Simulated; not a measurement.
HfS: several calculations on one system

Part 1: Vibrations

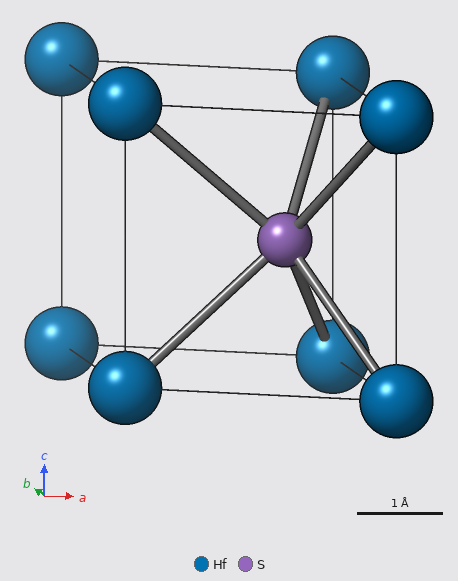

Normal modes of crystalline HfS, at the zone centre. A ball-and-stick model of the cell of the calculation, seen slightly off an axis.

Theory: DFT PBEsol, scalar-relativistic, plane waves, PAW. Set-up: plane-wave cutoff 420 eV; k-point mesh 12 × 12 × 12; occupations fermi dirac; smearing width 0.15 eV; no spin polarisation.

The frequencies depend somewhat on the k-mesh and the smearing.

### Which optical modes does it have, at what frequencies, and is it stable there?

The calculation's cell holds 2 atoms, so there are 3 optical modes, in 2 levels. The optical modes span A₂″ + E′. No level is unstable.

| level | symmetry | frequency (cm⁻¹) | activity |
| --- | --- | --- | --- |
| 1 | A₂″ | 313 | infrared-active |
| 2 | E′ | 322 | infrared- and Raman-active |

The crystal is a metal, so free carriers screen the infrared response.

The displacement patterns (one member of each degenerate set):

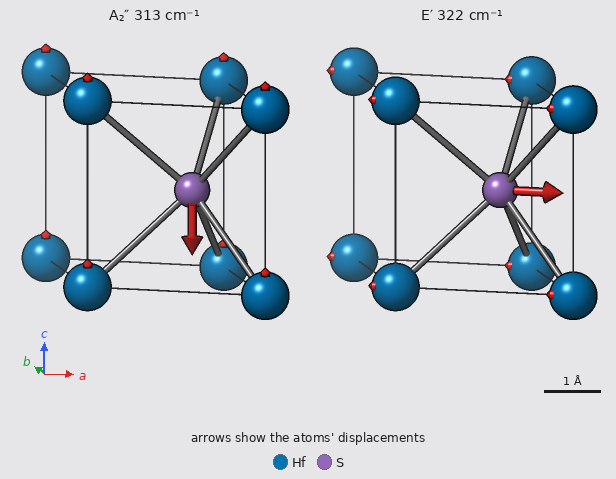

Part 2: One mode

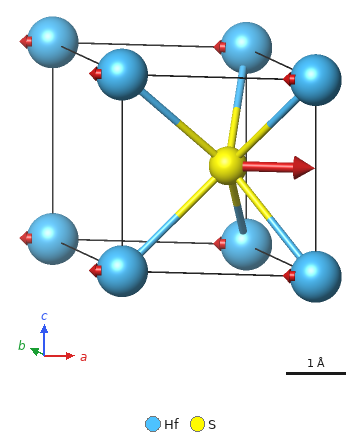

One vibrational mode of crystalline HfS at 0.98 times its rest volume at the zone centre. Displacements are drawn as red arrows; their common scale and sign are arbitrary. The picture is a ball-and-stick view of the cell of the calculation, seen slightly off an axis.

Computed with DFT PBEsol, scalar-relativistic, plane waves, PAW. Settings: plane-wave cutoff 420 eV; k-point mesh 12 × 12 × 12; occupations fermi dirac; smearing width 0.15 eV; no spin polarisation.

The frequencies depend somewhat on the k-mesh and the smearing.

### What mode is this, and where does it lie in the spectrum?

This is the E′ mode (doubly degenerate; one member of the set is drawn) at 331 cm⁻¹, the highest optical level, infrared- and Raman-active by symmetry. The S sublattice moves against the Hf sublattice, along a; the kinetic energy is shared as S 85 %, Hf 15 %. The crystal is a metal, so free carriers screen the infrared response.

Part 3: Softest mode

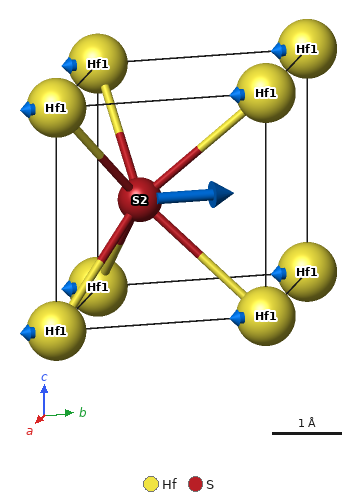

The lowest optical mode of solid HfS relaxed at 15 GPa, space group P-6m2 (No. 187), at the zone centre. The blue arrows are the displacements of the atoms (eigenvector over the root of the mass), of arbitrary overall length and sign. A ball-and-stick model of the cell of the calculation, seen slightly off an axis.

Theory: DFT PBEsol, scalar-relativistic, plane waves, PAW.

The input:
```yaml
crystal:
  lattice:
    - [3.2584301846, 0.0, 0.0]
    - [-1.6292150923, 2.8218833163, 0.0]
    - [0.0, 0.0, 3.3478044859]
  atoms:
    - { symbol: Hf, position: [0.0, 0.0, 0.0] }
    - { symbol: S, position: [0.6666666667, 0.3333333333, 0.5] }
basis:
  ecutwfc: 420
kpoints:
  mp_grid: { grid: [12, 12, 12] }
hamiltonian:
  xc: pbesol
scf:
  occupations: { method: fermi_dirac, width: 0.15 }
output:
  eigenvalues: true
phonons:
  method: dfpt
  eigenvectors: true
```

Launched with:
```bash
dft run input.yaml --threads 1 --pin off --max-ram 3072MiB --backend cpu --events-out ev --progress --plain --runs-dir out
```

The frequencies depend somewhat on the k-mesh and the smearing.

Is this crystal at a minimum with respect to the drawn distortion?

Answer. Yes: this softest mode has a real frequency, and so have all others here. That speaks for this wave vector alone: the rest of the zone wasn't checked in this run. This is the E′ mode (doubly degenerate; one member of the set is drawn) at 358 cm⁻¹, the lowest optical level, infrared- and Raman-active by symmetry. The S sublattice moves against the Hf sublattice, along b; the kinetic energy is shared as S 85 %, Hf 15 %. The crystal is a metal, so free carriers screen the infrared response.

Part 4: Softest mode

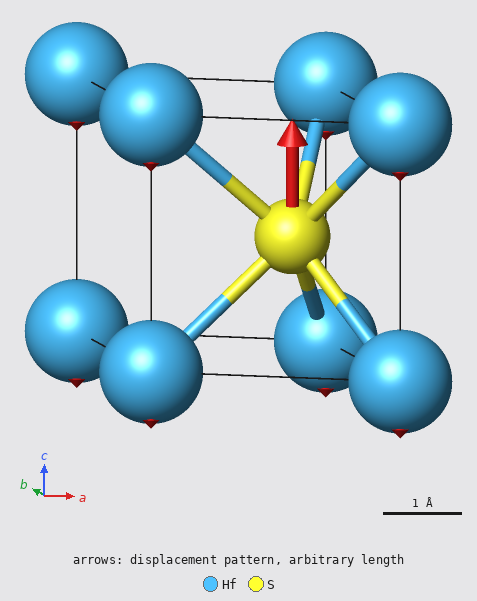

The lowest optical mode of crystalline HfS relaxed at 5 GPa, space group P-6m2 (No. 187), at the zone centre. The red arrows give the relative displacements of the atoms. Style: ball-and-stick. Shown: the cell of the calculation, slightly off an axis.

The calculation used DFT PBEsol, scalar-relativistic, plane waves, PAW. (plane-wave cutoff 420 eV; k-point mesh 12 × 12 × 12; occupations fermi dirac; smearing width 0.15 eV; target pressure 5 GPa; no spin polarisation)

The frequencies depend somewhat on the k-mesh and the smearing.

### Is the structure stable against all modes at this point?

Yes: this softest mode has a real frequency, and so have all others here. That speaks for this wave vector alone: the rest of the zone wasn't checked in this run. This is the A₂″ mode at 41.2 meV, the lowest optical level, infrared-active by symmetry. The S sublattice moves against the Hf sublattice, along c; the kinetic energy is shared as S 85 %, Hf 15 %. The crystal is a metal, so free carriers screen the infrared response.

Time and hardware: 4 timed runs behind this (PBEsol phonon) took 72 to 97 s of wall time each, on one thread of Arm Neoverse V1 or Arm Neoverse V2. The hosts were shared with other jobs. The program was a development build.
